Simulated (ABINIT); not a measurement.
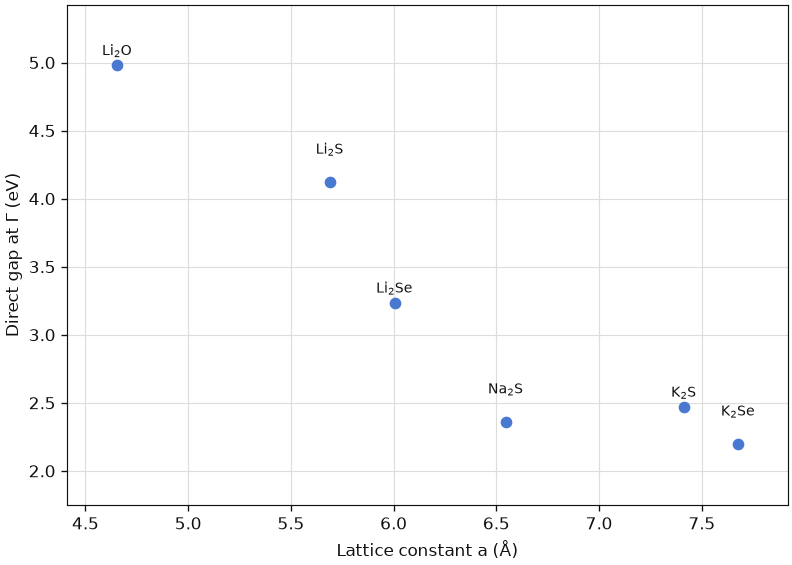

Direct gap at Γ, for six antifluorite-type crystals against the lattice constant, each in its database cell. All by ABINIT with PBEsol, without spin-orbit coupling, no moments; potentials: JTH PAW PBE v2.0 (Li2O); PseudoDojo NC SR PBEsol v0.4.1 standard (Li2S, Li2Se, Na2S, K2S and K2Se).

Does the value at Γ follow the lattice constant?

Closely: it falls by about 0.9 eV per Å (correlation −0.94). More than one element changes from compound to compound, so size isn't the only cause. The lowest value is 2.20 eV (K2Se) and the highest 4.98 eV (Li2O).

```
compound  a (Å)    k mesh  Γ (eV)  smallest gap found (eV)
    Li2O  4.654  10×10×10    4.98                     4.78
    Li2S  5.689     8×8×8    4.12                     3.22
   Li2Se  6.005     8×8×8    3.23                     2.84
    Na2S  6.547     7×7×7    2.36                     2.36
     K2S  7.414     6×6×6    2.47                     2.27
    K2Se  7.676     6×6×6    2.20                     2.06
```

LDA, GGA and most meta-GGA functionals understate gaps. Li2Se and K2Se: spin-orbit coupling is left out, which matters for Se. Li2O: the PAW data sets were made with another functional. Li2O: the cell comes from a database of computed structures, and whether it is the stable form of this composition wasn't checked. K2S: the cell is a database's computed one. The cells aren't all at rest for this functional, so they lie at different pressures. In Li2O, Li2S, Li2Se, K2S and K2Se the smallest gap is indirect or lies off these points.

Wall-clock times with 3 atoms in the input: PBEsol single point (5 runs), 10 to 44 s each on 4 MPI ranks; PBEsol band structure, 36 s on one thread. They ran on various AMD EPYC, Arm Neoverse and Intel Xeon processors. Launch command of the longest: `mpirun --bind-to none -np 4 abinit run.abi > log 2>&1`. The times give a sense of scale, and aren't a controlled comparison. The hosts were shared, so the times are rough.
